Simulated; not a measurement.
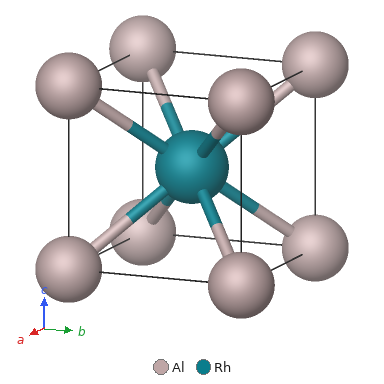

System: AlRh, space group Pm-3m (No. 221). The picture shows the conventional cell.

Structure:
```
Al Rh
1.0
     3.00100    0.00000    0.00000
     0.00000    3.00100    0.00000
     0.00000    0.00000    3.00100
Al Rh
1 1
Direct
  0.00000 0.00000 0.00000
  0.50000 0.50000 0.50000
```

Method: elements put in turn on all sites of one element of the given relaxed cell, each crystal relaxed again keeping its symmetry; energy over elements is per atom, over the elements' standard states; plane waves with PAW datasets, Γ-centred k mesh; energies extrapolated to zero smearing. Level: PBE.

wave cutoff 420 eV.

Crystals with magnetic elements were run with spin.

What does the calculation give for the formation energies of the crystals made by putting other elements on the sites of Rh? The cases: Ru; Co; Ir.

The lowest is Ir, at −0.9248 eV/atom; the next, Ru, is 0.2909 eV/atom higher.

| element in place of Rh | formation energy (eV/atom) | volume per atom (Å³) |
| --- | --- | --- |
| Ru | −0.6339 | 13.56 |
| Co | −0.5915 | 11.59 |
| Ir | −0.9248 | 13.72 |

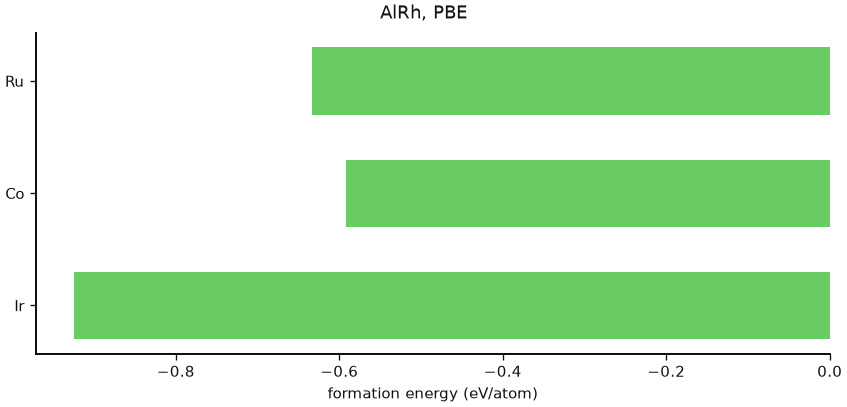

Keep in mind: starting moments lost.

Timing: 4 timed runs behind this (PBE cell relaxation; inputs of 2 atoms) took 1.1 to 19 s of wall time each, on 1 to 4 threads of AMD EPYC 9R45 (Zen 5), where recorded. Some hosts were shared, so the times are rough. The program was a development build.
